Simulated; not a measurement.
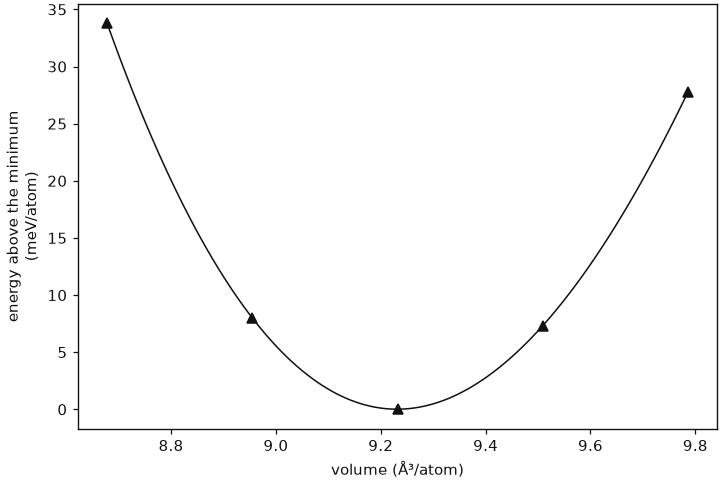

The plot gives the computed energy above the minimum against volume.

Computed with an electronic-structure code: third-order Birch-Murnaghan fit to density functional energies at scaled volumes of the given relaxed cell, shape and atoms relaxed at each volume (as far as symmetry leaves them free); energies count from the fitted minimum; plane waves with PAW datasets, Γ-centred k mesh. Level: r2SCAN, no spin polarisation.

Question: For which of these solids was it computed?
A. NbB₂, P6/mmm (No. 191)
B. InAs, F-43m (No. 216)
C. Ti₆O, P-31c (No. 163)

Answer: A, NbB₂: energy above the minimum from 0.0 meV/atom to 33.8 meV/atom, V0 9.231 Å³/atom, B0 294 GPa. The others give: Ti₆O, energy above the minimum from 0.0 meV/atom to 117.2 meV/atom, V0 15.22 Å³/atom, B0 141 GPa; InAs, energy above the minimum from 0.0 meV/atom to 20.9 meV/atom, V0 28.5 Å³/atom, B0 57.2 GPa.

For InAs, limits of the calculation: a crossing between the sampled k points may be missed; the gap is small or closes, and spin-orbit coupling could change it; narrow smearing for a metal.

For Ti₆O, limits of the calculation: no spin polarisation, a magnetic state may lie lower.

Time and hardware: 18 of the runs behind this (inputs of 2 to 14 atoms) needed 12 s to 5.8 min of wall time each (median 1.8 min), on 1 to 4 threads of various Intel Xeon processors. The hosts were shared, so the times are rough. The program was a development build.
